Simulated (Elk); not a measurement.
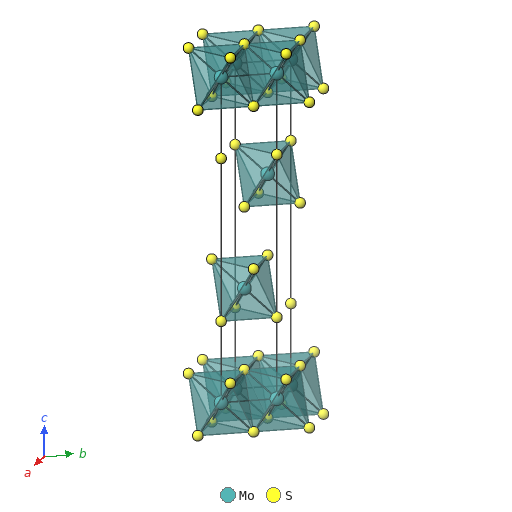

System: MoS₂, space group R-3m (No. 166). The picture shows the conventional cell.

Structure:
```yaml
crystal:
  lattice:
    - [1.58550, 0.91539, 6.11500]
    - [-1.58550, 0.91539, 6.11500]
    - [0.00000, -1.83078, 6.11500]
  atoms:
    - { symbol: Mo, position: [0.00000, 0.00000, 0.00000] }
    - { symbol: S, position: [0.25000, 0.25000, 0.25000] }
    - { symbol: S, position: [0.75000, 0.75000, 0.75000] }
```

Method: all-electron LAPW DFT, no spin polarisation; energies at scaled volumes of the given cell, shape and fractions fixed, counted from the fit's minimum, third-order Birch-Murnaghan fit (Elk 11.2.3 (patched build)). Level: PBE.

k mesh 10×10×10; occupations Fermi–Dirac; smearing width 0.05 eV; potentials APW+lo converged; program settings rgkmax 10.

Predict the energy against volume. The volume takes the values 16.685, 17.040, 17.395, 17.750, 18.105, 18.460, 18.815 Å³/atom.

A third-order Birch–Murnaghan fit gives V0 = 18.73 Å³/atom, B0 = 132 GPa and B′ = 4.4. The energy falls from 113 meV/atom at volume 16.685 Å³/atom to 0 meV/atom at 18.815 Å³/atom.

| volume (Å³/atom) | energy (meV/atom) |
| --- | --- |
| 16.685 | 113 |
| 17.040 | 74 |
| 17.395 | 45 |
| 17.750 | 23 |
| 18.105 | 9 |
| 18.460 | 2 |
| 18.815 | 0 |

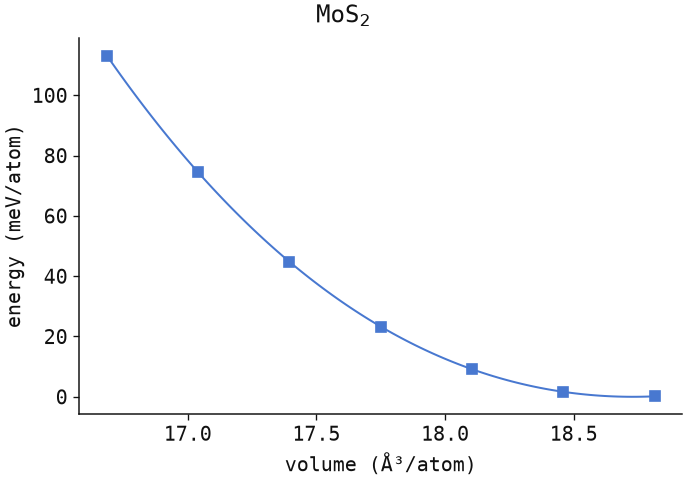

Caveats: the atomic fractions, and in a volume scan the shape, are frozen while scaling, which makes layered, chain and framework solids too stiff.

The PBE equation of state behind this (3 atoms in its input) took 27 min of wall time on 4 threads of Intel Xeon Platinum 8375C (Ice Lake). Command: `OMP_NUM_THREADS=4 elk`. The host was shared with other jobs, which can slow a run.
